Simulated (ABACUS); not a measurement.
V: band-structure run

- system: V (1 atom in the cell)
- method: Kohn-Sham DFT of a periodic cell, revPBE, GBRV ultrasoft 1.5 PBE, spin-polarised (ABACUS 3.10.1)

The structure derives from an entry of the Crystallography Open Database. It belongs to a series of runs on one base structure; here: bands on the converged density.

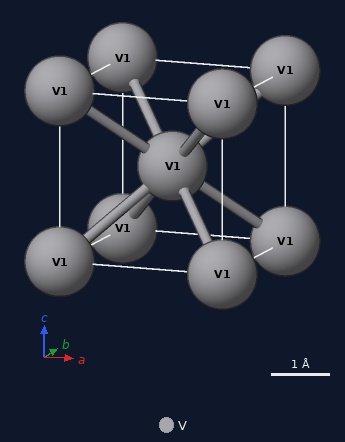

**Figure 1.** The structure as given in the input (ball-and-stick view of the cell 2 times as large as that of the calculation, set on its symmetry axes, seen slightly off an axis; atoms are numbered from 1 in the order of the input). Near neighbours in the crystal (not all of them lie inside the picture): V has 8 V at 2.62 Å.

### The input
```
INPUT_PARAMETERS
suffix              V
calculation         nscf
basis_type          pw
pseudo_dir          ./
symmetry            -1
dft_functional      revpbe
ecutwfc             40.0
pseudo_rcut         10
nspin               2
nbands              18
ks_solver           dav
smearing_method     fd
smearing_sigma      0.00367493
scf_thr             1e-08
scf_nmax            100
mixing_type         broyden
mixing_beta         0.4
ecutrho             320.0
init_chg            file
pw_diag_thr         1e-07
out_band            1
kpar                4
```

### File STRU
```
ATOMIC_SPECIES
V 50.9415 v_pbe_v1.4.uspp.F.UPF

LATTICE_CONSTANT
1.8897261246

LATTICE_VECTORS
2.6229311400 0.0000000000 0.0000000000
-0.8743103798 2.4729231943 0.0000000000
-0.8743103798 -1.2364615967 2.1416143081

ATOMIC_POSITIONS
Direct

V
0.0
1
0.0000000000 0.0000000000 0.0000000000 1 1 1 mag 2
```

### File KPT
```
K_POINTS
8
Line
0.00000000 0.00000000 0.00000000 10 // G
0.50000000 -0.50000000 0.50000000 10 // H
0.00000000 0.00000000 0.50000000 10 // N
0.00000000 0.00000000 0.00000000 10 // G
0.25000000 0.25000000 0.25000000 10 // P
0.50000000 -0.50000000 0.50000000 1 // H
0.25000000 0.25000000 0.25000000 10 // P
0.00000000 0.00000000 0.50000000 1 // N
```

Command:
```bash
OMP_NUM_THREADS=1 mpirun -np 4 abacus > log
```

### Log
```
ABACUS v3.10.1

               Atomic-orbital Based Ab-initio Computation at UStc

 ------------------------------------------------------------------------------------

 READING GENERAL INFORMATION
                           global_out_dir = OUT.V/
                           global_in_card = INPUT
                               pseudo_dir = ./
                              orbital_dir =
                                    DSIZE = 4
                                    GSIZE = 1

 READING UNITCELL INFORMATION
                                    ntype = 1
                  lattice constant (Bohr) = 1.88973
              lattice constant (Angstrom) = 1

 READING ATOM TYPE 1
                               atom label = V
                      L=0, number of zeta = 1
                      L=1, number of zeta = 1
                      L=2, number of zeta = 1
             number of atom for this type = 1
               magnetization of element 1 = 2

                        TOTAL ATOM NUMBER = 1
DIRECT COORDINATES
    atom                   x                   y                   z     mag                  vx                  vy                  vz
taud_V1            0.0000000000        0.0000000000        0.0000000000  2.0000        0.0000000000        0.0000000000        0.0000000000

                          Volume (Bohr^3) = 93.7423
                             Volume (A^3) = 13.8912

 Lattice vectors: (Cartesian coordinate: in unit of a_0)
             +2.62293                  +0                  +0
             -0.87431            +2.47292                  +0
             -0.87431            -1.23646            +2.14161
 Reciprocal vectors: (Cartesian coordinate: in unit of 2 pi/a_0)
            +0.381253           +0.134793           +0.233469
                   -0            +0.40438           +0.233469
                   +0                  -0           +0.466937
 The esolver type has been set to : ksdft_pw

                PAO radial cut off (Bohr) = 10

 Read in pseudopotential file is v_pbe_v1.4.uspp.F.UPF
                     pseudopotential type = US
          exchange-correlation functional = PBE
                 nonlocal core correction = 1
                        valence electrons = 13
                                     lmax = 2
                           number of zeta = 4
                     number of projectors = 6
                           L of projector = 0
                           L of projector = 0
                           L of projector = 1
                           L of projector = 1
                           L of projector = 2
                           L of projector = 2
 XC functional updated to : revpbe
          exchange-correlation functional = REVPBE
     initial pseudo atomic orbital number = 10
 The readin total magnetization is 2

 SETUP THE ELECTRONS NUMBER
             electron number of element V = 13
       total electron number of element V = 13
            AUTOSET number of electrons:  = 13
                           occupied bands = 7
                                   NBANDS = 18
                                   NLOCAL = 9

%%%%%%%%%%%%%%%%%%%%%%%%%%%%%%%%%%%%%%%%%%%%%%%%%%%%%%%%%%%%%%%%%%%%%%%%%%%%%%%%%%%%%%%%%%%%%%%%%%%%%%%%%%
 Warning: the number of valence electrons in pseudopotential > 5 for V: [Ar] 3d3 4s2
 Pseudopotentials with additional electrons can yield (more) accurate outcomes, but may be less efficient.
 If you're confident that your chosen pseudopotential is appropriate, you can safely ignore this warning.
%%%%%%%%%%%%%%%%%%%%%%%%%%%%%%%%%%%%%%%%%%%%%%%%%%%%%%%%%%%%%%%%%%%%%%%%%%%%%%%%%%%%%%%%%%%%%%%%%%%%%%%%%%

 SETUP THE PLANE WAVE BASIS
 energy cutoff for charge/potential (unit:Ry) = 160
            fft grid for charge/potential = [ 20, 20, 20 ]
                        fft grid division = [ 1, 1, 1 ]
        big fft grid for charge/potential = [ 30, 30, 30 ]
                                     nbxx = 27000
                                     nrxx = 8000

 SETUP PLANE WAVES FOR CHARGE/POTENTIAL
                    number of plane waves = 3151
                         number of sticks = 291

 PARALLEL PW FOR CHARGE/POTENTIAL
     PROC   COLUMNS(POT)             PW
        1            291           3151
 --------------- sum -------------------
        1            291           3151
                            number of |g| = 62
                                  max |g| = 14.39
                                  min |g| = 0

 energy cutoff for dense charge/potential (unit:Ry) = 320
      fft grid for dense charge/potential = [ 30, 30, 30 ]
                                     nrxx = 27000

 SETUP PLANE WAVES FOR dense CHARGE/POTENTIAL
                    number of plane waves = 8949
                         number of sticks = 587

 PARALLEL PW FOR dense CHARGE/POTENTIAL
     PROC   COLUMNS(POT)             PW
        1            587           8949
 --------------- sum -------------------
        1            587           8949
                            number of |g| = 147
                                  max |g| = 28.78
                                  min |g| = 0

----------- Double Check Mixing Parameters Begin ------------
mixing_type: broyden
mixing_beta: 0.4
mixing_gg0: 1
mixing_gg0_min: 0.1
mixing_beta_mag: 1.6
mixing_gg0_mag: 0
mixing_ndim: 8
----------- Double Check Mixing Parameters End ------------

 SETUP K-POINTS
                                    nspin = 2
                                   nkstot = 62
K-POINTS DIRECT COORDINATES
 KPOINTS    DIRECT_X    DIRECT_Y    DIRECT_Z  WEIGHT
       1  0.00000000  0.00000000  0.00000000  1.0000
       2  0.05000000 -0.05000000  0.05000000  1.0000
       3  0.10000000 -0.10000000  0.10000000  1.0000
       4  0.15000000 -0.15000000  0.15000000  1.0000
       5  0.20000000 -0.20000000  0.20000000  1.0000
       6  0.25000000 -0.25000000  0.25000000  1.0000
       7  0.30000000 -0.30000000  0.30000000  1.0000
       8  0.35000000 -0.35000000  0.35000000  1.0000
       9  0.40000000 -0.40000000  0.40000000  1.0000
      10  0.45000000 -0.45000000  0.45000000  1.0000
      11  0.50000000 -0.50000000  0.50000000  1.0000
      12  0.45000000 -0.45000000  0.50000000  1.0000
      13  0.40000000 -0.40000000  0.50000000  1.0000
      14  0.35000000 -0.35000000  0.50000000  1.0000
      15  0.30000000 -0.30000000  0.50000000  1.0000
      16  0.25000000 -0.25000000  0.50000000  1.0000
      17  0.20000000 -0.20000000  0.50000000  1.0000
      18  0.15000000 -0.15000000  0.50000000  1.0000
      19  0.10000000 -0.10000000  0.50000000  1.0000
      20  0.05000000 -0.05000000  0.50000000  1.0000
      21  0.00000000  0.00000000  0.50000000  1.0000
      22  0.00000000  0.00000000  0.45000000  1.0000
      23  0.00000000  0.00000000  0.40000000  1.0000
      24  0.00000000  0.00000000  0.35000000  1.0000
      25  0.00000000  0.00000000  0.30000000  1.0000
      26  0.00000000  0.00000000  0.25000000  1.0000
      27  0.00000000  0.00000000  0.20000000  1.0000
      28  0.00000000  0.00000000  0.15000000  1.0000
      29  0.00000000  0.00000000  0.10000000  1.0000
      30  0.00000000  0.00000000  0.05000000  1.0000
[... 32 further k points ...]

           k-point number in this process = 16
       minimum distributed K point number = 15
                             nks(nspin=2) = 32
                          nkstot(nspin=2) = 124

[... K-POINTS CARTESIAN COORDINATES: 32 rows ...]

[... K-POINTS DIRECT COORDINATES: 32 rows ...]

 SETUP PLANE WAVES FOR WAVE FUNCTIONS
     energy cutoff for wavefunc (unit:Ry) = 40
              fft grid for wave functions = [ 20, 20, 20 ]
                    number of plane waves = 627
                         number of sticks = 99

 PARALLEL PW FOR WAVE FUNCTIONS
     PROC   COLUMNS(POT)             PW
        1             99            627
 --------------- sum -------------------
        1             99            627

 SETUP NONLOCAL PSEUDOPOTENTIALS IN PLANE WAVE BASIS
 V non-local projectors:
 projector 1 L=0
 projector 2 L=0
 projector 3 L=1
 projector 4 L=1
 projector 5 L=2
 projector 6 L=2
      TOTAL NUMBER OF NONLOCAL PROJECTORS = 18

 Init Non-Local PseudoPotential table :
 Init Non-Local-Pseudopotential done.

                                     npwx = 418

 Make real space PAO into reciprocal space.
       max mesh points in Pseudopotential = 675
     dq(describe PAO in reciprocal space) = 0.01
                                    max q = 763

 number of pseudo atomic orbitals for V is 4
WARNING: norm of atomic wavefunction # 3 of atomic type V is 0.999701, renormalized
WARNING: norm of atomic wavefunction # 4 of atomic type V is 0.999995, renormalized

 -------------------------------------------
 NONSELF-CONSISTENT
 -------------------------------------------
                                 init_chg = file
 try to read charge from file
 Read in the charge density: OUT.V//V-CHARGE-DENSITY.restart

 PW ALGORITHM --------------- ION=   1  ELEC=   1--------------------------------
 k(1/124) Iter steps (avg)=11 threshold=1e-07
 k(2/124) Iter steps (avg)=10 threshold=1e-07
 k(3/124) Iter steps (avg)=10 threshold=1e-07
 k(4/124) Iter steps (avg)=12 threshold=1e-07
 k(5/124) Iter steps (avg)=11 threshold=1e-07
 k(6/124) Iter steps (avg)=10 threshold=1e-07
 k(7/124) Iter steps (avg)=10 threshold=1e-07
 k(8/124) Iter steps (avg)=10 threshold=1e-07
 k(9/124) Iter steps (avg)=12 threshold=1e-07
 k(10/124) Iter steps (avg)=13 threshold=1e-07
 k(11/124) Iter steps (avg)=13 threshold=1e-07
 k(12/124) Iter steps (avg)=13 threshold=1e-07
 k(13/124) Iter steps (avg)=12 threshold=1e-07
 k(14/124) Iter steps (avg)=13 threshold=1e-07
 k(15/124) Iter steps (avg)=12 threshold=1e-07
 k(16/124) Iter steps (avg)=13 threshold=1e-07
 k(17/124) Iter steps (avg)=11 threshold=1e-07
 k(18/124) Iter steps (avg)=10 threshold=1e-07
 k(19/124) Iter steps (avg)=10 threshold=1e-07
 k(20/124) Iter steps (avg)=12 threshold=1e-07
 k(21/124) Iter steps (avg)=11 threshold=1e-07
 k(22/124) Iter steps (avg)=10 threshold=1e-07
 k(23/124) Iter steps (avg)=10 threshold=1e-07
 k(24/124) Iter steps (avg)=11 threshold=1e-07
 k(25/124) Iter steps (avg)=11 threshold=1e-07
 k(26/124) Iter steps (avg)=13 threshold=1e-07
 k(27/124) Iter steps (avg)=13 threshold=1e-07
 k(28/124) Iter steps (avg)=13 threshold=1e-07
 k(29/124) Iter steps (avg)=12 threshold=1e-07
 k(30/124) Iter steps (avg)=12 threshold=1e-07
 k(31/124) Iter steps (avg)=13 threshold=1e-07
 k(32/124) Iter steps (avg)=13 threshold=1e-07
[... levels at 32 k points of this process ...]

          total magnetism (Bohr mag/cell) = 0.00160320
       absolute magnetism (Bohr mag/cell) = 0.00160320
                        nelec for spin up = 6.50080
                      nelec for spin down = 6.49920

 Density error is 0.00000000000
                          Error Threshold = 1.00000000000e-07
----------------------------------------------------------
     Energy           Rydberg                 eV
----------------------------------------------------------
 E_KohnSham     -145.1671031743      -1975.0997653243
 E_KS(sigma->0) -145.1661620339      -1975.0869604517
 E_Harris       -145.1671031743      -1975.0997653243
 E_band         -11.1929056101       -152.2872934739
 E_one_elec     -47.8167254095       -650.5799252704
 E_Hartree      29.7632443995        404.9497148004
 E_xc           -19.6530613204       -267.3936171014
 E_Ewald        -107.4586785630      -1462.0503280077
 E_entropy(-TS) -0.0018822809        -0.0256097453
 E_descf        0.0000000000         0.0000000000
 E_exx          0.0000000000         0.0000000000
 E_Fermi        1.2083630772         16.4406231022
----------------------------------------------------------

 charge density convergence is achieved
 final etot is -1975.0997653 eV
 EFERMI = 16.440623102 eV

 STATE ENERGY(eV) AND OCCUPATIONS    NSPIN == 2
SPIN UP :
 1/16 kpoint (Cartesian) = 0.0000 0.0000 0.0000 (381 pws)
       1       -47.7718      0.0161290
       2       -21.1099      0.0161290
       3       -21.1099      0.0161290
       4       -21.1099      0.0161290
       5        9.54554      0.0161290
       6        16.4523     0.00712765
       7        16.4523     0.00712765
       8        16.4523     0.00712765
       9        18.3773    2.43267e-19
      10        18.3773    2.43267e-19
      11        36.3743        0.00000
      12        36.3743        0.00000
      13        36.3743        0.00000
      14        42.8794        0.00000
      15        42.8794        0.00000
      16        46.5619        0.00000
      17        46.5619        0.00000
      18        46.5619        0.00000

 2/16 kpoint (Cartesian) = 0.019063 -0.013479 0.023347 (385 pws)
       1       -47.7634      0.0161290
       2       -21.1384      0.0161290
       3       -21.1227      0.0161290
       4       -21.1227      0.0161290
       5        9.74140      0.0161290
       6        16.4397     0.00813712
       7        16.4397     0.00813712
       8        16.5212     0.00268364
       9        18.2257    5.04648e-18
      10        18.4339    7.83172e-20
      11        35.8467        0.00000
      12        36.5089        0.00000
      13        36.5089        0.00000
      14        41.7247        0.00000
      15        43.9043        0.00000
      16        45.0793        0.00000
      17        45.0793        0.00000
      18        46.5499        0.00000

 3/16 kpoint (Cartesian) = 0.038125 -0.026959 0.046694 (397 pws)
       1       -47.7395      0.0161290
       2       -21.2166      0.0161290
       3       -21.1599      0.0161290
       4       -21.1599      0.0161290
       5        10.3068      0.0161290
       6        16.4224     0.00952192
       7        16.4224     0.00952192
       8        16.7232    5.64583e-05
       9        17.7930    2.89273e-14
      10        18.5900    3.45138e-21
      11        34.8521        0.00000
      12        36.6967        0.00000
      13        36.6967        0.00000
      14        39.5160        0.00000
      15        43.6099        0.00000
      16        43.6099        0.00000
      17        46.3651        0.00000
      18        46.5222        0.00000

 4/16 kpoint (Cartesian) = 0.057188 -0.040438 0.070041 (398 pws)
       1       -47.7032      0.0161290
       2       -21.3251      0.0161290
       3       -21.2187      0.0161290
       4       -21.2187      0.0161290
       5        11.1719      0.0161290
       6        16.4507     0.00725229
       7        16.4507     0.00725229
       8        17.0440    9.26260e-08
       9        17.1414    1.32039e-08
      10        18.8121    4.06458e-23
      11        33.9602        0.00000
      12        36.3010        0.00000
      13        36.3010        0.00000
      14        37.3034        0.00000
      15        43.2162        0.00000
      16        43.2162        0.00000
      17        46.5030        0.00000
      18        49.6185        0.00000

 5/16 kpoint (Cartesian) = 0.076251 -0.053917 0.093387 (398 pws)
       1       -47.6591      0.0161290
       2       -21.4398      0.0161290
       3       -21.2941      0.0161290
       4       -21.2941      0.0161290
       5        12.2024      0.0161290
       6        16.3594      0.0134727
       7        16.5833    0.000879370
       8        16.5833    0.000879370
       9        17.4595    2.27805e-11
      10        19.0849    1.73749e-25
      11        33.3107        0.00000
      12        34.9901        0.00000
      13        34.9901        0.00000
      14        35.4966        0.00000
      15        44.1881        0.00000
      16        44.1881        0.00000
      17        46.5272        0.00000
      18        51.2046        0.00000

 6/16 kpoint (Cartesian) = 0.095313 -0.067397 0.11673 (402 pws)
       1       -47.6124      0.0161290
       2       -21.5391      0.0161290
       3       -21.3793      0.0161290
       4       -21.3793      0.0161290
       5        13.1642      0.0161290
       6        15.5416      0.0161290
       7        16.8666    3.21770e-06
       8        16.8666    3.21770e-06
       9        17.9358    1.66299e-15
      10        19.4994    4.36308e-29
      11        32.8890        0.00000
      12        33.1798        0.00000
      13        33.1798        0.00000
      14        34.2880        0.00000
      15        46.0442        0.00000
      16        46.0442        0.00000
      17        46.6338        0.00000
      18        49.2584        0.00000

[... levels at 26 further k points ...]

 --------------------------------------------
 !FINAL_ETOT_IS -1975.099765324348 eV
 --------------------------------------------

 Output bands in file: OUT.V/BANDS_1.dat

 Output bands in file: OUT.V/BANDS_2.dat
```

### Standard output
```
96
                              ABACUS v3.10.1

               Atomic-orbital Based Ab-initio Computation at UStc

 dft_functional readin is: revpbe
 dft_functional in pseudopot file is: PBE
 Please make sure this is what you need

%%%%%%%%%%%%%%%%%%%%%%%%%%%%%%%%%%%%%%%%%%%%%%%%%%%%%%%%%%%%%%%%%%%%%%%%%%%%%%%%%%%%%%%%%%%%%%%%%%%%%%%%%
 Warning: the number of valence electrons in pseudopotential > 5 for V: [Ar] 3d3 4s2
 Pseudopotentials with additional electrons can yield (more) accurate outcomes, but may be less efficient.
 If you're confident that your chosen pseudopotential is appropriate, you can safely ignore this warning.
%%%%%%%%%%%%%%%%%%%%%%%%%%%%%%%%%%%%%%%%%%%%%%%%%%%%%%%%%%%%%%%%%%%%%%%%%%%%%%%%%%%%%%%%%%%%%%%%%%%%%%%%%

 UNIFORM GRID DIM        : 20 * 20 * 20
 UNIFORM GRID DIM(BIG)   : 30 * 30 * 30
 UNIFORM GRID DIM(DENSE) : 30 * 30 * 30
 ---------------------------------------------------------
 ---------------------------------------------------------
 SPIN    KPOINTS         PROCESSORS  THREADS
 2       124             4           4
 ---------------------------------------------------------
 Use plane wave basis
 ---------------------------------------------------------
 ELEMENT NATOM       XC
 V       1
 ---------------------------------------------------------
 Initial plane wave basis and FFT box
 ---------------------------------------------------------
 -------------------------------------------
 NONSELF-CONSISTENT :
 -------------------------------------------
 START CHARGE      : file
 ITER      TMAG       AMAG        ETOT/eV          EDIFF/eV         DRHO     TIME/s
 DA1      1.60e-03   1.60e-03  -1.97509977e+03   0.00000000e+00   0.0000e+00   0.54
```

### Results in brief

- outcome: converged
- space group (tolerance 0.01 Å): Im-3m (229)
- electrons treated: 13
- Fermi energy of the self-consistent step: 16.058 eV
- net moment of the cell: 0.00 μB
- integrated absolute moment: 0.00 μB
- hardware: 4 threads of AMD EPYC (Zen 4), 16 GiB of memory available, shared host
- wall time: 1.2 s (CPU time 4.5 s)
- peak memory: 0.36 GiB
